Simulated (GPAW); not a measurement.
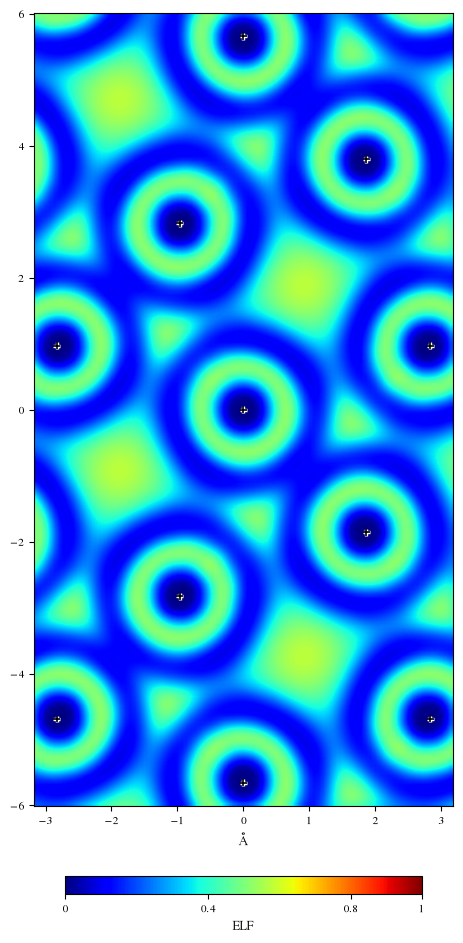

The electron localisation function on a plane through atoms (crosses mark nuclei in the plane).

Level of theory: Kohn-Sham DFT of a periodic cell, PBEsol, PAW data sets made by gpaw-setup for the functional (GPAW).

Candidates:
A. AlN, a = 3.11 Å, b = 3.11 Å, c = 4.98 Å, α = 90.00°, β = 90.00°, γ = 120.00°. Space group P6₃mc.
B. Te2Pt, a = 4.01 Å, b = 4.01 Å, c = 5.20 Å, α = 90.00°, β = 90.00°, γ = 120.00°. Space group P-3m1; not relaxed (largest force 0.7 eV/Å); computed pressure about 3 GPa in this cell.
C. Ti2B, a = 5.66 Å, b = 5.66 Å, c = 4.74 Å, α = 90.00°, β = 90.00°, γ = 90.00°. Space group I4/mcm; a cell that goes back to a database of computed crystals (as listed there, or changed since), not necessarily the ambient phase; computed pressure about −4 GPa in this cell.

### Which system is this?

Candidate C: Ti2B on the (001) plane of the conventional cell, which holds Ti. Ti–Ti (2.63 Å): the ELF is about 0.10 at the midpoint: no localised pair shows between them.

Time and hardware: 3 timed runs behind this (PBEsol single point; inputs of 3 to 6 atoms) took 1.8 to 3.4 min of wall time each, on one thread of Arm Neoverse V1 or Intel Xeon at 2.5 GHz (Skylake/Cascade Lake). The hosts were shared with other jobs.
